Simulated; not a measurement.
**Run report: Ni3Ge, geometry relaxation (part 2 of 2)**

The same run, continued: Ni3Ge (Pm-3m, 4 atoms in the cell); DFT PBEsol, scalar-relativistic, plane waves, PAW, no spin polarisation; cutoff 420 eV, 12×12×12 k-mesh, Fermi–Dirac smearing of 0.15 eV. The structure derives from a Materials Project entry. It belongs to a series of runs on one base structure; here: cell and atoms relaxed tightly for response.

Geometry of the input (Å; fractional positions):
```
3.5249  0.0000  0.0000
0.0000  3.5249  0.0000
0.0000  0.0000  3.5249
Ni 0.5000  0.0000  0.5000
Ni 0.0000  0.5000  0.5000
Ni 0.5000  0.5000  0.0000
Ge 0.0000  0.0000  0.0000
```

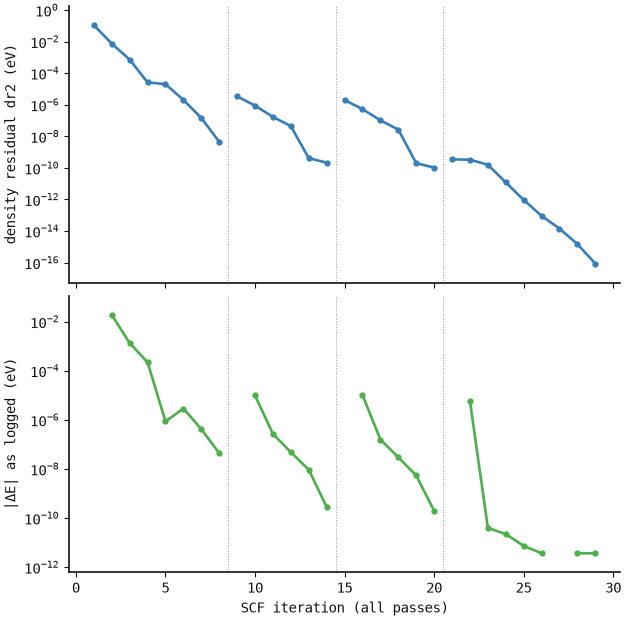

Convergence of the self-consistent field: density residual dr2 and size of the energy change against the SCF iteration. The dotted lines part the SCF passes of the relaxation: geometry steps, rejected trials and re-solves on a re-selected basis. The passes take 8, 6, 6 and 9 iterations.

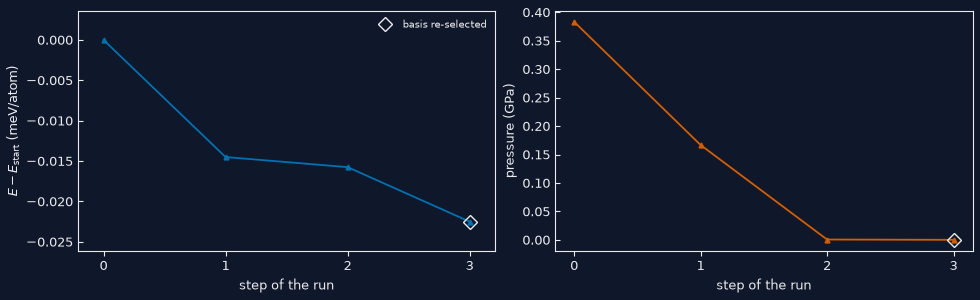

Progress of the relaxation, step by step (the first geometry is step 0 here and step 1 in the log). No atom moves by more than 0.005 Å relative to the cell. Cell: a = b = c 3.525 → 3.527 Å (+0.1 %). Volume +0.2 %. The space group stays Pm-3m (No. 221). After 2 geometry steps the energy has fallen by next to nothing (0.0 meV per atom). All forces vanish by symmetry, so only the cell relaxes. The pressure goes from 0.38 to 0.00 GPa. A last SCF at the same geometry on a re-selected plane-wave basis shifts the energy by next to nothing (0.0 meV per atom).

```
basis re-selected at this cell: Δ(F+E_penalty+E_count) = -2.714e-5 eV, ΔP = -0.001 GPa vs the last step (what re-selecting the basis moved, of the pressure what is left beyond the Pulay correction that the steps carried, after the strain that the cell walked since its last selection, with what the two solves' SCF thresholds leave and, on support functions, any second-order correction that the steps lacked; it is no measure of the basis error at this ecutwfc). This SCF's stress stands 1.61e-4 GPa from its target on what of the cell is left free (relax.cell.stress_tol is 1.00e-2 GPa) and its largest allowed force component is 5.81e-29 eV/Å (relax.f_tol is 1.00e-3 eV/Å): within both
SCF converged after 9 iterations
Free energy (F): -21669.866299 eV
Harris-Foulkes:  -21669.866299 eV  (|F-HF|=7.28e-12)
Internal energy: -21669.694257 eV  (E = F + TS)
E sigma→0 (E₀):  -21669.780278 eV
Entropy (-TS):   -0.172042 eV (-43.011 meV/atom)
Fermi energy:    18.714791 eV
--- Per-component energies (eV) ---
  E_band       = -835.281679
  E_kinetic    = 969.090759
  E_local      = -12152.103869  (includes V_loc(G=0)·N_el)
  E_nonlocal   = 2336.869824
  E_hartree    = 5152.242746
  E_xc         = -331.651852
  E_vxc        = -397.132535  (∫ρ·V_xc dr)
  E_paw        = -6771.044715  (= ΣΔE_a)
  E_vpaw       = -1896.493553  (= ΣTr[D̂ρ^β])
  E_aug_tail   = 0.002204  (compensation charges beyond the density's cutoff)
  E_ewald      = -10874.609156
  E_core_change = 1.509803  (= ΣΔE_core)
  E_smearing   = -0.172042  (= −TS)
  E_closure    = -0.000000  (closes the sum)
  Σ components = -21669.866299   (vs F -21669.866299, Δ=0.00e0)
--- Forces (eV/Å), atoms counted from 1 ---
  atom   1  Ni    -0.00000000     0.00000000     0.00000000
  atom   2  Ni     0.00000000     0.00000000     0.00000000
  atom   3  Ni    -0.00000000     0.00000000     0.00000000
  atom   4  Ge     0.00000000     0.00000000    -0.00000000
  max |Σ_I F_I| component: 6.21e-29 eV/Å
--- Stress (GPa, compression-positive) ---
        0.000161      -0.000000      -0.000000
       -0.000000       0.000161       0.000000
       -0.000000       0.000000       0.000161
  P = ⅓ Tr σ = 0.0002 GPa (0.002 kbar)
--- Band table (eV; the first three rows and the last of 84) ---
  k-point 0: bands = ["-84.2070", "-84.1733", "-84.1733", "-44.8279", "-44.8279", "-44.8279", "-44.7737", "-44.7737", "-44.7737", "-44.6206", "-44.6206", "-44.6206", "-6.0073", "-6.0073", "-5.9924", "-5.9924", "-5.9924", "5.9970", "13.6700", "14.7577", "14.7577", "15.1729", "15.1729", "15.1729", "17.1439", "17.1439", "17.1439", "17.6053", "17.6053", "17.6053", "18.0203", "18.0203", "18.3301", "18.6382", "18.6382", "18.6382", "22.5796", "25.4820", "25.4820", "29.1185", "29.1185"]
  k-point 1: bands = ["-84.2065", "-84.1738", "-84.1733", "-44.8267", "-44.8267", "-44.8263", "-44.7740", "-44.7740", "-44.7738", "-44.6226", "-44.6215", "-44.6215", "-6.0070", "-6.0055", "-5.9924", "-5.9924", "-5.9923", "6.0763", "13.6801", "14.6124", "14.8128", "15.1601", "15.1601", "15.1925", "16.9036", "16.9036", "17.1209", "17.3320", "17.7810", "17.7810", "18.0203", "18.0262", "18.2961", "18.6383", "18.7850", "18.7850", "22.8275", "25.4780", "25.7672", "28.8714", "28.9441"]
  k-point 2: bands = ["-84.2050", "-84.1752", "-84.1732", "-44.8232", "-44.8232", "-44.8215", "-44.7752", "-44.7752", "-44.7741", "-44.6280", "-44.6238", "-44.6238", "-6.0061", "-6.0005", "-5.9924", "-5.9924", "-5.9921", "6.3103", "13.5502", "14.2984", "14.9719", "15.1156", "15.1156", "15.2485", "16.6126", "16.6126", "16.9266", "17.0557", "17.8312", "17.8312", "17.9483", "18.0153", "18.1996", "18.6385", "19.2853", "19.2853", "23.1922", "25.4667", "26.6120", "28.2686", "28.2686"]
  k-point 83: bands = ["-84.1844", "-84.1844", "-84.1844", "-44.8507", "-44.8507", "-44.8507", "-44.7800", "-44.7220", "-44.7220", "-44.7220", "-44.5903", "-44.5903", "-6.0057", "-6.0057", "-6.0057", "-5.9671", "-5.9671", "9.5773", "14.4517", "14.4517", "14.4517", "14.7336", "14.7336", "14.7336", "16.4111", "16.4111", "16.4111", "17.2596", "17.2596", "17.2596", "17.4404", "17.4404", "17.9970", "18.4083", "18.4083", "18.4083", "19.3309", "22.8097", "22.8097", "22.8097", "35.9606"]
--- Relaxed structure (3 steps of the walk, 3 accepted, 1 SCFs on fresh bases) ---
  F+E_penalty+E_count = -21669.86629886 eV   max|allowed force component| = 5.811e-29 eV/Å   (the final SCF, on the basis selected at the relaxed cell)
  cell:  # Å, volume = 43.8744 Å³
    - [3.5269858263381737, 4.0123540508067415e-35, 4.81482486096809e-35]
    - [4.0123540508067415e-35, 3.5269858263381737, -8.024708101613482e-36]
    - [4.81482486096809e-35, -8.024708101613482e-36, 3.5269858263381737]
  atoms:
    - { symbol: Ni, position: [0.49999999999999994, -2.8457103761681925e-37, 0.49999999999999994] }
    - { symbol: Ni, position: [-2.8457103763853456e-36, 0.49999999999999994, 0.49999999999999994] }
    - { symbol: Ni, position: [0.49999999999999994, 0.49999999999999994, 3.83047274426863e-47] }
    - { symbol: Ge, position: [6.2605628283219e-36, -2.8457103759611447e-37, -1.1382841505480304e-36] }
```

Trajectory as extended XYZ (Å, eV, eV/Å), 4 frames, from step=1 to step=4:
```
4
Lattice="3.5249 0.0000 0.0000 0.0000 3.5249 0.0000 0.0000 0.0000 3.5249" Properties=species:S:1:pos:R:3:forces:R:3 step=1 energy=-21669.86621 pressure_GPa=0.38
Ni    1.7625    0.0000    1.7625    0.0000   0.0000   0.0000
Ni    0.0000    1.7625    1.7625    0.0000   0.0000   0.0000
Ni    1.7625    1.7625    0.0000    0.0000   0.0000   0.0000
Ge    0.0000    0.0000    0.0000    0.0000   0.0000   0.0000
4
Lattice="3.5261 0.0000 0.0000 0.0000 3.5261 0.0000 0.0000 0.0000 3.5261" Properties=species:S:1:pos:R:3:forces:R:3 step=2 energy=-21669.86627 pressure_GPa=0.17
Ni    1.7630    0.0000    1.7630    0.0000   0.0000   0.0000
Ni    0.0000    1.7630    1.7630    0.0000   0.0000   0.0000
Ni    1.7630    1.7630    0.0000    0.0000   0.0000   0.0000
Ge    0.0000    0.0000    0.0000    0.0000   0.0000   0.0000
4
Lattice="3.5270 0.0000 0.0000 0.0000 3.5270 0.0000 0.0000 0.0000 3.5270" Properties=species:S:1:pos:R:3:forces:R:3 step=3 energy=-21669.86627 pressure_GPa=0.00
Ni    1.7635    0.0000    1.7635    0.0000   0.0000   0.0000
Ni    0.0000    1.7635    1.7635    0.0000   0.0000   0.0000
Ni    1.7635    1.7635    0.0000    0.0000   0.0000   0.0000
Ge    0.0000    0.0000    0.0000    0.0000   0.0000   0.0000
4
Lattice="3.5270 0.0000 0.0000 0.0000 3.5270 0.0000 0.0000 0.0000 3.5270" Properties=species:S:1:pos:R:3:forces:R:3 step=4 energy=-21669.86630 pressure_GPa=0.00
Ni    1.7635    0.0000    1.7635    0.0000   0.0000   0.0000
Ni    0.0000    1.7635    1.7635    0.0000   0.0000   0.0000
Ni    1.7635    1.7635    0.0000    0.0000   0.0000   0.0000
Ge    0.0000    0.0000    0.0000    0.0000   0.0000   0.0000
```

Summary:

| quantity | value |
| --- | --- |
| outcome | converged |
| space group (tolerance 0.01 Å) | Pm-3m (221) |
| electrons treated | 68 |
| free energy | −21669.8663 eV |
| Fermi energy | 18.715 eV |
| gap on the k-point mesh | none (metallic) |
| pressure | 0.00 GPa |
| final volume | 43.87 Å³ |
| largest force (length of the vector) at the end | under 0.001 eV/Å |
| final cell | a = 3.527 Å, b = 3.527 Å, c = 3.527 Å, α = 90.00°, β = 90.00°, γ = 90.00° |
| hardware | 2 threads of Intel Xeon @ 2.50GHz (Skylake/Cascade Lake), 189 GiB of memory available, shared host |
| wall time | 40 s (CPU time 75 s) |
| peak memory | 0.46 GiB |

Results are sensitive to the k-point mesh. The run has no spin polarisation, so a magnetic state may lie lower.
